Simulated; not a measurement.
# K2HgO2: Wannier functions and tight-binding models, part 3 of 3

Where do the localised orbitals of K2HgO2 sit, how far are they spread, and how do the settings change that? Plan: PBE, anion s p, 6×6×6; PBE, anion s p, 4×4×4; PBE, anion s p, 8×8×8; PBE, anion p, 6×6×6; PBE, metal d and anion p, 6×6×6; PBE, metal d, 6×6×6; r2SCAN, anion s p, 6×6×6; r2SCAN, metal d, 6×6×6 (level, trial orbitals, Wannier mesh).

Plane waves, PAW; no spin-orbit coupling unless a run is so named. Earlier steps stand in the parts before.

### Step 7. PBE, metal d, 6×6×6

File input.yaml:

```yaml
crystal:
  lattice:
    - [-1.9496696053, 1.9496696053, 6.9774981144]
    - [1.9496696053, -1.9496696053, 6.9774981144]
    - [1.9496696053, 1.9496696053, -6.9774981144]
  atoms:
    - { symbol: K, position: [0.3301491368, 0.3301491368, 0.0] }
    - { symbol: K, position: [0.6698508632, 0.6698508632, 0.0] }
    - { symbol: Hg, position: [0.0, 0.0, 0.0] }
    - { symbol: O, position: [0.1410442179, 0.1410442179, 0.0] }
    - { symbol: O, position: [0.8589557821, 0.8589557821, 0.0] }
kpoints:
  mp_grid: { grid: [8, 8, 8] }
  band_path:
    path:
      - [[0.0, 0.0, 0.0], [1.111730754639e-17, -1.111730754639e-17, 0.5], [0.25, 0.25, 0.25], [1.209865007884e-17, 0.5, -1.209865007884e-17], [0.0, 0.0, 0.0], [0.5, 0.5, -0.5], [0.2695192261371, 0.7304807738629, -0.2695192261371]]
      - [[-0.2695192261371, 0.2695192261371, 0.2695192261371], [0.0, 0.0, 0.0]]
      - [[1.111730754639e-17, -1.111730754639e-17, 0.5], [-0.03903845227419, 0.03903845227419, 0.5]]
      - [[0.5, 0.5, -0.03903845227419], [0.5, 0.5, -0.5]]
    npoints: 10
hamiltonian:
  xc: pbe
scf:
  occupations: { method: fixed }
  n_extra_bands: 6
output:
  forces: false
  stress: false
  eigenvalues: true
  wannier:
    kmesh: [6, 6, 6]
    projections: [{ species: Hg, l: d, shell: 5 }]
    minimise: true
    write_hr: true
    conv_tol: 1.0e-08
    max_iter: 3000
  write_density: true
  write_potential: true
  elf: true
  volumetric_format: npy
```

On the command line:

```bash
dft run input.yaml --threads 2 --pin off --max-ram 20275MiB --backend cpu --events-out ev --progress --plain --runs-dir out
```

Output:

```text
basis.fft_grid_basis auto: the FFT boxes are laid along the combinations [[1, -1, 0], [0, 1, 0], [1, 0, 1]] of the cell's own vectors, 5.514, 7.503 and 3.899 Å long. The dense box has 40×54×27 points. Along the cell's own vectors, as sized, it would have 54×54×54, 2.70 times as many. Of the 16 symmetry operations that the crystal satisfies within crystal.symmetry.tolerance (time reversal apart; of a slab, those that keep its plane) the dense box along the cell's own vectors carries 16, and the one as laid loses 14 of those. basis.fft_grid_basis: typed keeps the cell's own vectors: state it where this run's energies or levels are differenced outside the engine with another run's, or held beside a run that keeps those vectors. Those combinations have planes normal to reciprocal vector 3, as the cell's own vectors have. Each planar average written beside output.write_density, output.write_potential has a row for each plane of the box: 27. The volumetric files lie along those combinations, not along the cell's own vectors: a cube or XSF file states them, and fields.json those of NumPy files.
scf.n_extra_bands = 6 over 25 filled bands (N_el = 50.0): the run solves 31 bands
Engine: dft, x86_64-unknown-linux-gnu
Pseudopotentials: kind: paw
Pseudopotential: K, paw, valence charge 9, recommended cutoff 420 eV (normal), K.paw
Pseudopotential: Hg, paw, valence charge 20, recommended cutoff 420 eV (normal), Hg.paw
Pseudopotential: O, paw, valence charge 6, recommended cutoff 420 eV (normal), O.paw
Functional definition: PBE
  parameter kappa = 0.804
  parameter beta = 0.06672455060314922
  exchange = pbe_x(kappa = kappa, mu = beta*pi^2/3)
  correlation = pbe_c(beta = beta)
Crystal: 5 atoms, lattice volume = 106.092 Å³
Basis set: ecut = 420 eV, 2099 PW (Γ), FFT grids on a1−a2, a2, a1+a3
Bands: 31, of which v1, the nominal top of the filled ones, is band 25 counted from 1 (24 counted from 0)
Symmetry: 16 space group operations
Space group: I4/mmm (ITA 139), of the structure as read, at distance tolerance 4.7e-5 Å
k-points: 59 of 512
Non-local potential: K, projectors of the file, l = 0: 3, l = 1: 2, l = 2: 2
Non-local potential: Hg, projectors of the file, l = 0: 3, l = 1: 2, l = 2: 2, l = 3: 1
Non-local potential: O, projectors of the file, l = 0: 2, l = 1: 2, l = 2: 1
PAW form: soft (Blöchl's): semilocal exchange-correlation on the pseudo side does not see the compensation charge
PAW one-centre angular grid: K, 110 points (default); XC on 64 Gauss nodes
PAW one-centre angular grid: Hg, 590 points (default); XC on 64 Gauss nodes
PAW one-centre angular grid: O, 110 points (default); XC on 64 Gauss nodes
Initial density: superposition of atomic densities (neutral atoms: chi_scale 0, normalization atom), corrected by the library's trained network
Initial wavefunctions: pseudopotential atomic-orbital guess
Functional: x = pbe(κ = 0.804, μ = 0.2195149727645171), c = pbe(β = 0.06672455060314922)
SCF iter   1: F=—  HF=-18024.346747 eV  |F-HF|=—  |Δ(HF+E_count)|=         —  Δρ=9.41e-4  dr2=2.71e-4  ethr=1.77e-3  ⟨swp⟩=4.9  Hψ=6320  notcnv=0  defer=225
preconditioner: auto → Resta (q_TF=auto, 2.407 Å⁻¹)  ε∞=3.8  [insulator: Δε(μ)=2.236 eV  Ē_g=13.365 eV  n_scr=24 (ndim 8)  ℏωp=22.2 eV  f_vac=0.092  ε∞_Penn≈3.8]
SCF iter   2: F=—  HF=-18024.349306 eV  |F-HF|=—  |Δ(HF+E_count)|=   2.56e-3  Δρ=5.39e-4  dr2=7.73e-5  ethr=5.41e-7  ⟨swp⟩=2.9  Hψ=4013  notcnv=0  defer=236
SCF iter   3: F=—  HF=-18024.349611 eV  |F-HF|=—  |Δ(HF+E_count)|=   3.05e-4  Δρ=2.64e-4  dr2=3.90e-5  ethr=1.55e-7  ⟨swp⟩=2.0  Hψ=2985  notcnv=0  defer=234
SCF iter   4: F=—  HF=-18024.349657 eV  |F-HF|=—  |Δ(HF+E_count)|=   4.63e-5  Δρ=6.50e-5  dr2=2.10e-6  ethr=7.80e-8  ⟨swp⟩=2.0  Hψ=2420  notcnv=0  defer=236
SCF iter   5: F=—  HF=-18024.349664 eV  |F-HF|=—  |Δ(HF+E_count)|=   6.94e-6  Δρ=1.93e-5  dr2=3.68e-7  ethr=4.19e-9  ⟨swp⟩=2.0  Hψ=2761  notcnv=0  defer=236
SCF iter   6: F=-18024.349665 eV  HF=-18024.349665 eV  |F-HF|=3.53e-8  |Δ(HF+E_count)|=   9.29e-7  Δρ=5.40e-6  dr2=2.97e-8  ethr=2.00e-10  ⟨swp⟩=9.2  Hψ=7682  notcnv=0
SCF 1 converged in 6 iterations: F = -18024.349665 eV  dr2 = 2.97e-8
NSCF: frozen V_eff on 94 k-points
NSCF: frozen V_eff on 34 k-points
the Wannier pass solved 34 of the 216 points of its mesh, and has the states at the others by symmetry: states obtained by the crystal's operations at points that were solved too leave a residual of 4.22e-13 eV (read by the count's bands and the next), within 8.33e-6 eV
SCF converged after 6 iterations
Free energy (F): -18024.349665 eV
Harris-Foulkes:  -18024.349665 eV  (|F-HF|=3.53e-8)
Internal energy: -18024.349665 eV  (E = F + TS)
E sigma→0 (E₀):  -18024.349665 eV
Fermi energy:    5.797392 eV
--- Per-component energies (eV) ---
  E_band       = -717.986700
  E_kinetic    = 1462.044919
  E_local      = -5362.856119  (includes V_loc(G=0)·N_el)
  E_nonlocal   = 192.862789
  E_hartree    = 2170.156610
  E_xc         = -640.156189
  E_vxc        = -782.634571  (∫ρ·V_xc dr)
  E_paw        = -11822.158341  (= ΣΔE_a)
  E_vpaw       = -567.729601  (= ΣTr[D̂ρ^β])
  E_aug_tail   = 0.005649  (compensation charges beyond the density's cutoff)
  E_ewald      = -4024.248984
  E_smearing   = -0.000000  (= −TS)
  E_closure    = 0.000000  (closes the sum)
  Σ components = -18024.349665   (vs F -18024.349665, Δ=0.00e0)
--- Band table (eV; the first three rows and the last of 59) ---
  k-point 0: bands = ["-108.4777", "-57.0221", "-56.8633", "-56.8633", "-22.7785", "-22.6835", "-10.6708", "-10.0953", "-6.5758", "-6.2438", "-6.2438", "-6.1077", "-6.0345", "-6.0345", "-0.9321", "-0.4865", "-0.4865", "-0.4272", "-0.0896", "1.6401", "3.7896", "4.9306", "4.9306", "5.7974", "5.7974", "8.1191", "11.5872", "11.9070", "12.1105", "13.1577", "13.2465"]
  k-point 1: bands = ["-108.4777", "-57.0221", "-56.8634", "-56.8634", "-22.7662", "-22.6849", "-10.6899", "-10.1133", "-6.5520", "-6.2845", "-6.1737", "-6.1285", "-6.0575", "-6.0370", "-0.8840", "-0.5201", "-0.5049", "-0.3652", "-0.1218", "1.8111", "3.8098", "4.6604", "4.8470", "5.5939", "5.7360", "8.2871", "11.9858", "12.0015", "12.0387", "12.2871", "12.8638"]
  k-point 2: bands = ["-108.4777", "-57.0220", "-56.8637", "-56.8637", "-22.7368", "-22.6888", "-10.7071", "-10.1160", "-6.4803", "-6.3816", "-6.2114", "-6.1363", "-6.1131", "-6.0638", "-0.7952", "-0.5833", "-0.5474", "-0.2066", "-0.2038", "2.2967", "3.8553", "4.3781", "4.6603", "5.3612", "5.6283", "8.4938", "10.7247", "11.4977", "12.6043", "12.7225", "13.2164"]
  k-point 58: bands = ["-108.4777", "-57.0221", "-56.8633", "-56.8633", "-22.7774", "-22.6845", "-10.7251", "-10.0327", "-6.5224", "-6.2418", "-6.2418", "-6.1662", "-6.0362", "-6.0362", "-0.8572", "-0.4926", "-0.4926", "-0.4273", "-0.0895", "1.4063", "3.8025", "4.9793", "4.9793", "5.7757", "5.7757", "9.1149", "10.2046", "11.5563", "12.6288", "12.6288", "13.3250"]
Wannier search: line search 1 of at most 3000: gauge-dependent spread (as the search counts it) 0.0039291 Å², largest recent change 3.6e-3 Å² and fall left 9.4e-9 Å² against conv_tol 1.0e-8 Å², 0 stops escaped
```

Run time: 9 s. Hardware: 2 threads of AMD EPYC 7R13 (Zen 3), shared host; peak memory 0.78 GiB.

wannier.win names the bands that the functions span: 15-19 (counted from 1; 25 are filled).

The head of wannier.spreads.toml:

```toml
omega_i_ang2 = 5.989342973779969
omega_d_ang2 = 0.00000000000000000013093179413248972
omega_od_ang2 = 0.003929056883210407
omega_total_ang2 = 5.99327203066318
least_projectability = 0.6634412264303455
b_vectors_match_mmn = true
n_iter = 7
converged = true
rejected_fitted_steps = 0
```

The functions (centres in Å, on-site energies from the top of the filled bands):

```
n      x      y      z  spread (Å²)  on-site (eV)  nearest atoms  distance (Å)
1  0.000  0.000  0.000        2.261        -6.576            Hg3          0.00
2  0.000  0.000  0.000        1.058        -6.363            Hg3          0.00
3  0.000  0.000  0.000        1.058        -6.363            Hg3          0.00
4  0.000  0.000  0.000        0.844        -6.007            Hg3          0.00
5  0.000  0.000  0.000        0.773        -6.004            Hg3          0.00
```

The largest hoppings ⟨m, 0|H|n, R⟩, one of each Hermitian pair (signs follow the phases of the functions):

```
m  n       R  distance (Å)  t (eV)
4  4   1 0 1          3.90  -0.061
4  4   0 1 1          3.90  -0.061
3  3   1 0 1          3.90   0.034
2  2   0 1 1          3.90   0.034
5  5   1 0 1          3.90   0.032
5  5   0 1 1          3.90   0.032
4  1   1 0 1          3.90  -0.027
1  4   1 0 1          3.90  -0.027
1  4   0 1 1          3.90   0.027
4  1   0 1 1          3.90   0.027
1  1   0 1 1          3.90  -0.020
1  1   1 0 1          3.90  -0.020
1  1   1 1 2          5.51  -0.009
1  1  1 -1 0          5.51  -0.009
```

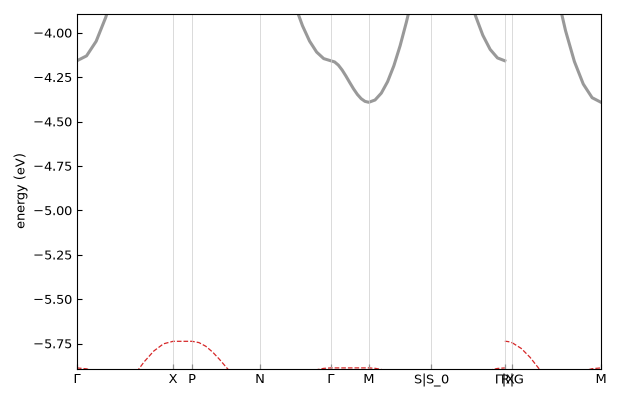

Computed bands near the gap (grey) and the bands interpolated from the model (red, dashed), from the top of the filled bands. Only the window of the computed bands is shown.

Along the path each interpolated band stays within 0.00, 0.00, 0.00, 0.00, 0.00 eV of the nearest computed level, from the lowest band up.

### Step 8. r2SCAN, anion s p, 6×6×6

input.yaml, as its differences from that of step 7:

```diff
@@ -21,3 +21,3 @@
 hamiltonian:
-  xc: pbe
+  xc: r2scan
 scf:
@@ -31,3 +31,3 @@
     kmesh: [6, 6, 6]
-    projections: [{ species: Hg, l: d, shell: 5 }]
+    projections: [{ species: O, l: s, shell: 2 }, { species: O, l: p, shell: 2 }]
     minimise: true
@@ -36,5 +36 @@
     max_iter: 3000
-  write_density: true
-  write_potential: true
-  elf: true
-  volumetric_format: npy
```

On the command line:

```bash
dft run input.yaml --threads 2 --pin off --max-ram 20275MiB --backend cpu --events-out ev --progress --plain --runs-dir out
```

Output, shortened:

```text
[...]
scf.n_extra_bands = 6 over 25 filled bands (N_el = 50.0): the run solves 31 bands
[...]
[... 1 set-up line as earlier in the session ...]
Pseudopotential: K, paw, valence charge 9, recommended cutoff 500 eV (meta_gga), K.paw
Pseudopotential: Hg, paw, valence charge 20, recommended cutoff 500 eV (meta_gga), Hg.paw
Pseudopotential: O, paw, valence charge 6, recommended cutoff 500 eV (meta_gga), O.paw
Functional definition: r2SCAN
[...]
SCF converged after 7 iterations
Free energy (F): -18050.730695 eV
[...]
E sigma→0 (E₀):  -18050.730695 eV
Fermi energy:    5.442025 eV
[...]
--- Band table (eV; the first three rows and the last of 59) ---
[...]
Wannier search: line search 1 of at most 3000: gauge-dependent spread (as the search counts it) 1.1525556 Å², largest recent change 2.2e-1 Å² and fall left 2.0e-4 Å² against conv_tol 1.0e-8 Å², 0 stops escaped
```

Run time: 16 s. Hardware: 2 threads of AMD EPYC 7R13 (Zen 3), shared host; peak memory 0.92 GiB.

wannier.win names the bands that the functions span: 7-8, 20-25 (counted from 1; 25 are filled).

The head of wannier.spreads.toml:

```toml
omega_i_ang2 = 10.526202261742696
omega_d_ang2 = 0.0029369320991471173
omega_od_ang2 = 0.6879242365454149
omega_total_ang2 = 11.217063430387258
least_projectability = 0.48452628485897825
b_vectors_match_mmn = true
n_iter = 20
converged = true
rejected_fitted_steps = 0
```

The functions (centres in Å, on-site energies from the top of the filled bands):

```
n       x       y       z  spread (Å²)  on-site (eV)  nearest atoms  distance (Å)
1  -0.230  -0.194   1.867        1.119        -5.951             O4          0.32
2   0.246  -0.173  12.088        1.120        -5.945             O5          0.32
3   0.000   0.000   1.142        2.248        -3.653             O4          0.83
4   0.283  -0.101   1.867        1.120        -5.912             O4          0.32
5  -0.052   0.296   1.867        1.121        -5.891             O4          0.32
6   0.000   0.000  12.813        2.248        -3.653             O5          0.83
7  -0.274  -0.125  12.088        1.120        -5.924             O5          0.32
8   0.027   0.300  12.088        1.121        -5.885             O5          0.32
```

Along the path each interpolated band stays within 0.00, 0.00, 0.00, 0.00, 0.00, 0.00, 0.00, 0.00 eV of the nearest computed level, from the lowest band up.

### Step 9. r2SCAN, metal d, 6×6×6

input.yaml, as its differences from that of step 8:

```diff
@@ -31,3 +31,3 @@
     kmesh: [6, 6, 6]
-    projections: [{ species: O, l: s, shell: 2 }, { species: O, l: p, shell: 2 }]
+    projections: [{ species: Hg, l: d, shell: 5 }]
     minimise: true
```

On the command line:

```bash
dft run input.yaml --threads 2 --pin off --max-ram 20275MiB --backend cpu --events-out ev --progress --plain --runs-dir out
```

Output, shortened:

```text
[...]
scf.n_extra_bands = 6 over 25 filled bands (N_el = 50.0): the run solves 31 bands
[...]
[... 5 set-up lines as earlier in the session ...]
[...]
SCF converged after 7 iterations
Free energy (F): -18050.730695 eV
[...]
E sigma→0 (E₀):  -18050.730695 eV
Fermi energy:    5.442025 eV
[...]
--- Band table (eV; the first three rows and the last of 59) ---
[...]
Wannier search: line search 1 of at most 3000: gauge-dependent spread (as the search counts it) 0.0037038 Å², largest recent change 2.6e-3 Å² and fall left 5.9e-9 Å² against conv_tol 1.0e-8 Å², 0 stops escaped
```

It took 16 s on 2 threads of AMD EPYC 7R13 (Zen 3), shared host; peak memory 0.94 GiB.

wannier.win names the bands that the functions span: 15-19 (counted from 1; 25 are filled).

The head of wannier.spreads.toml:

```toml
omega_i_ang2 = 5.862802759258102
omega_d_ang2 = 0.00000000000000000018930500621574256
omega_od_ang2 = 0.00370373753959164
omega_total_ang2 = 5.866506496797694
least_projectability = 0.6802781264506973
b_vectors_match_mmn = true
n_iter = 7
converged = true
rejected_fitted_steps = 0
```

The functions (centres in Å, on-site energies from the top of the filled bands):

```
n      x      y      z  spread (Å²)  on-site (eV)  nearest atoms  distance (Å)
1  0.000  0.000  0.000        2.177        -6.732            Hg3          0.00
2  0.000  0.000  0.000        1.049        -6.550            Hg3          0.00
3  0.000  0.000  0.000        1.049        -6.550            Hg3          0.00
4  0.000  0.000  0.000        0.824        -6.230            Hg3          0.00
5  0.000  0.000  0.000        0.767        -6.234            Hg3          0.00
```

Along the path each interpolated band stays within 0.00, 0.00, 0.00, 0.00, 0.00 eV of the nearest computed level, from the lowest band up.

### Step 10. All runs side by side

```
                            run  functions  total spread (Å²)  invariant part (Å²)  mean spread (Å²)  largest miss of a band (eV)   time
          PBE, anion s p, 6×6×6          8             11.654               10.952             1.457                         0.00    9 s
          PBE, anion s p, 4×4×4          8             11.285               10.561             1.411                         0.03  7.7 s
          PBE, anion s p, 8×8×8          8             11.790               11.097             1.474                         0.00   12 s
            PBE, anion p, 6×6×6          6             10.871               10.647             1.812                         0.00  8.6 s
PBE, metal d and anion p, 6×6×6         11             12.535               12.134             1.140                         0.00  9.3 s
            PBE, metal d, 6×6×6          5              5.993                5.989             1.199                         0.00    9 s
       r2SCAN, anion s p, 6×6×6          8             11.217               10.526             1.402                         0.00   16 s
         r2SCAN, metal d, 6×6×6          5              5.867                5.863             1.173                         0.00   16 s
```

### Step 11. What came out

This closing draws on all 3 parts.

```
                                     quantity                                 value
          total spread, PBE, anion s p, 6×6×6             11.65 Å² over 8 functions
          total spread, PBE, anion s p, 4×4×4             11.29 Å² over 8 functions
          total spread, PBE, anion s p, 8×8×8             11.79 Å² over 8 functions
            total spread, PBE, anion p, 6×6×6             10.87 Å² over 6 functions
total spread, PBE, metal d and anion p, 6×6×6            12.53 Å² over 11 functions
            total spread, PBE, metal d, 6×6×6              5.99 Å² over 5 functions
       total spread, r2SCAN, anion s p, 6×6×6             11.22 Å² over 8 functions
         total spread, r2SCAN, metal d, 6×6×6              5.87 Å² over 5 functions
                     centres of the first set  0.32 to 0.84 Å from the nearest atom
```

What this shows: With PBE, anion s p, 6×6×6 the 8 functions move off the atoms, with a mean spread of 1.46 Å²; 94 % of the total is gauge invariant. The total spread goes from 11.29 Å² on 4×4×4 to 11.79 Å² on 8×8×8: finite differences in k understate it on coarse meshes, while the largest miss of a band goes from 0.03 to 0.00 eV. On one set and mesh the functional gives 11.65 (PBE), 11.22 (r2SCAN) Å².
